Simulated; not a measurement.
# CeCuSn: what the fields show

The calculation's input:

```
crystal:
  lattice:
    - [4.5826714591, 0.0, 0.0]
    - [-2.2913357295, 3.9687099008, 0.0]
    - [0.0, 0.0, 7.68721948]
  atoms:
    - { symbol: Ce, position: [0.0, 0.0, 0.48769657], spin: 1.0 }
    - { symbol: Ce, position: [0.0, 0.0, 0.98769657], spin: -1.0 }
    - { symbol: Sn, position: [0.3333333333, 0.6666666667, 0.72529772] }
    - { symbol: Sn, position: [0.6666666667, 0.3333333333, 0.22529772] }
    - { symbol: Cu, position: [0.6666666667, 0.3333333333, 0.79465035], spin: 0.6 }
    - { symbol: Cu, position: [0.3333333333, 0.6666666667, 0.29465035], spin: -0.6 }
hamiltonian:
  xc: pbe
  pseudopotentials: { kind: paw }
magnetization:
  spin_polarized: true
kpoints:
  mp_grid: { grid: [7, 7, 4] }
scf:
  occupations: { method: fermi_dirac, width: 0.05 }
output:
  forces: true
  stress: true
  eigenvalues: true
  write_density: true
  write_potential: true
  elf: true
  volumetric_format: npy
```

Command:

```sh
dft run input.yaml --threads 2 --pin off --max-ram 5632MiB --backend cpu --events-out ev --progress --plain --runs-dir out
```

Below, planes, directions and counts refer to the cell of the magnetic structure (a = 4.58 Å, b = 4.58 Å, c = 7.69 Å, α = 90.00°, β = 90.00°, γ = 120.00°).

Space group P6₃mc; a structure from a database of computed crystals, not necessarily the ambient phase; the SCF solution may not be the lowest one; no Hubbard U on the f states and no spin–orbit coupling; spin-polarised.

Level of theory: Kohn-Sham DFT of a periodic cell, PBE, built-in PAW.

The density is the valence pseudo-density of a PAW calculation; it isn't the true density close to the nuclei.

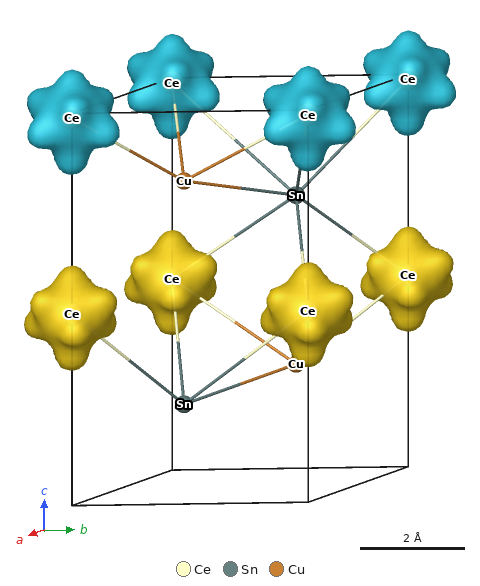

Figure 1. Isosurfaces of the spin density (up minus down) at +0.08 (yellow) and −0.08 e/Å³ (cyan), seen at an oblique angle. Sticks mark near contacts.

Where is the spin, and how is it ordered?

The spin density sits on Ce: +0.8 μB and −0.8 μB in one cell of 6 atoms: antiferromagnetic in this solution, which needn't be the ground state, with every nearest magnetic neighbour opposed. The cell of the calculation (6 atoms) carries 0.0 μB of net spin moment.

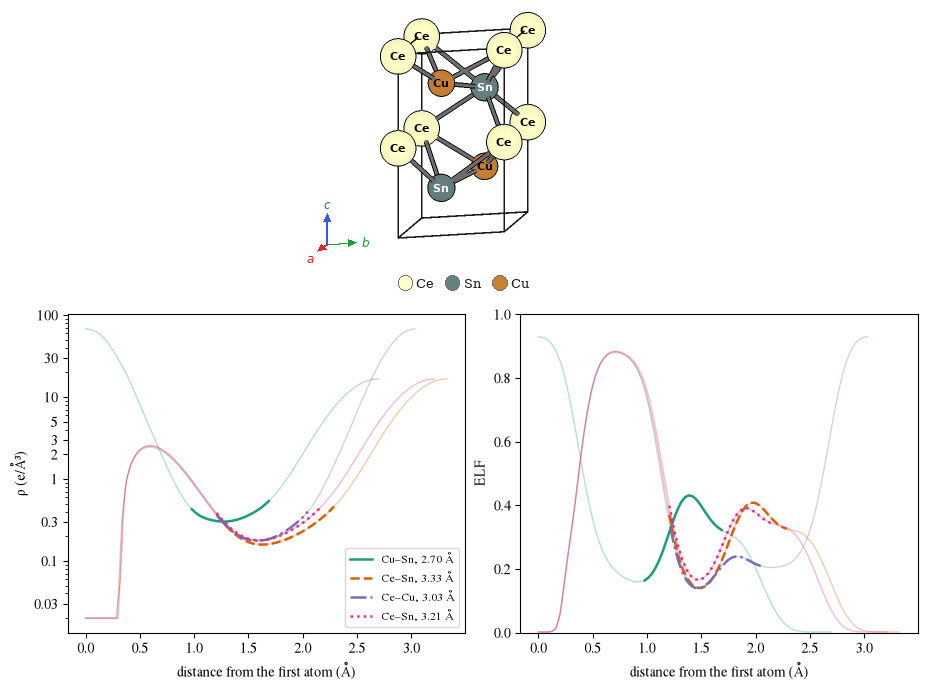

Figure 2. Valence pseudo-density and ELF along straight lines between neighbouring atoms. Thin, pale parts lie inside the atomic spheres. The structure is drawn too.

Compare the contacts.

Cu–Sn (2.70 Å): ρ is about 0.31 e/Å³ halfway; the ELF is about 0.45 at the midpoint.
Ce–Sn (3.33 Å): the density is about 0.16 e/Å³ at the midpoint; the ELF is about 0.20 at the midpoint: no localised pair shows between them.
Ce–Cu (3.03 Å): ρ is about 0.18 e/Å³ halfway; the ELF is about 0.15 at the midpoint (no localised pair shows between them).
Ce–Sn (3.21 Å): ρ is about 0.18 e/Å³ halfway; the ELF is about 0.20 at the midpoint (no localised pair shows between them).

Run time: the PBE single point behind this (6 atoms in its input) needed 2.3 min (wall time) on 2 threads of Arm Neoverse V1, with a peak memory of 0.86 GiB. The host was shared with other jobs. The program was a development build.
